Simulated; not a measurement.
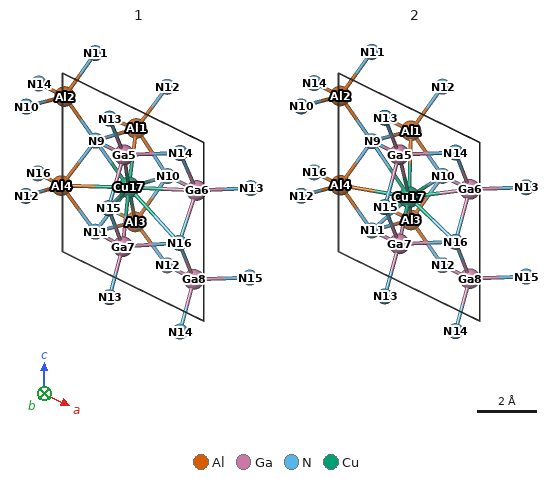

Two geometries of a defect cell of composition Al4Ga4CuN8 (cell charge +1), drawn at one scale. One is the start of a relaxation, the other its converged end. A ball-and-stick model of the cell of the calculation (origin shifted), seen along the b axis.

Theory: DFT PBE, scalar-relativistic, plane waves, PAW. (plane-wave cutoff 420 eV; k-point mesh 2 × 2 × 2; occupations gaussian; smearing width 0.02 eV; mesh shifted by (0.5, 0.5, 0.5); no spin polarisation; atoms relaxed in a fixed cell; force threshold 0.02 eV/Å; at most 60 steps)

Which of the two is the end point?

Structure 1 is the relaxed one. Case: Cu interstitial, charge +1, atoms relaxed. The largest move is that of Cu17, 0.38 Å along [−1 1 2]. By element the largest moves are Cu 0.38 Å, Ga 0.12 Å, Al 0.12 Å, N 0.05 Å. The cell stays as it was. Some distances before and after: Ga7–Cu17 1.919 → 2.340 Å, N16–Cu17 2.326 → 2.700 Å, N9–Cu17 2.309 → 1.986 Å, Al1–Cu17 2.567 → 2.301 Å. Among the angles between lasting bonds that change: N15–Al3–Cu17 134.0° → 122.1°, N13–Ga5–Cu17 173.0° → 161.8°, Ga7–N11–Cu17 60.0° → 70.9°. After 4 accepted moves (5 points after the start) the energy has fallen by 2.068 eV per cell of the calculation. The largest force component goes from 6.6 to 0.012 eV/Å. 1 step only repeated the SCF at the same geometry. Cost: 16 s on 4 threads of Arm Neoverse V1, with other jobs on the host, peak memory 0.61 GiB.

Limits of the set-up: the periodic images lie only 6.0 Å apart, so the values are limited by the cell's size; the cell is charged, on a uniform background, and energies carry no finite-size correction.
